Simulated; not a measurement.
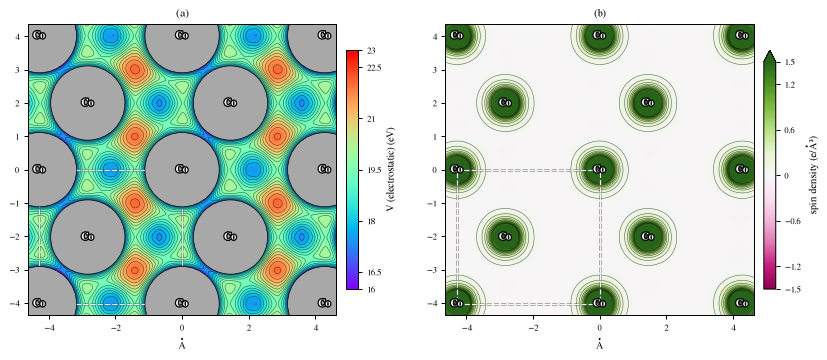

The picture shows: Co. (a) electrostatic potential (local pseudopotential plus Hartree) felt by an electron; (b) magnetisation density (up minus down) on the (010) plane of the conventional cell. Grey discs cover the atomic cores in the potential map.

Space group C2/m (the run itself found P-1); a structure from a database of computed crystals, not necessarily the ambient phase; changed on purpose from its base cell (atoms moved at random by about 0.05 A); computed pressure about −6 GPa in this cell; spin-polarised.

These are results of Kohn-Sham DFT of a periodic cell, PBEsol, built-in PAW, not measurements.

Question: Describe what can be read from this map.

Answer: The plane passes through Co nuclei.
The largest spin moments sit on Co: +1.7 μB (×4) in one cell of 4 atoms: parallel main moments (a ferromagnetic arrangement) in this solution. The cell of the calculation (2 atoms) carries 3.2 μB of net spin moment.
Outside the cores the potential energy rises away from the atoms and is highest about 1.7 Å from the nearest atoms; its zero is arbitrary.

Question: Does the calculation make it a metal, or give it a gap?

Answer: It is metallic or semimetallic at this level of theory: no gap opens.

Time and hardware: a run of the PBEsol single point behind this (2 atoms in its input) took 1.9 min of wall time on one thread of Intel Xeon at 2.3 GHz, with a peak memory of 0.68 GiB. Command: `dft run input.yaml --threads 1 --pin off --max-ram 3584MiB --backend cpu --events-out ev --progress --plain --runs-dir out`. The host was shared, so the time is rough. The program was a development build.
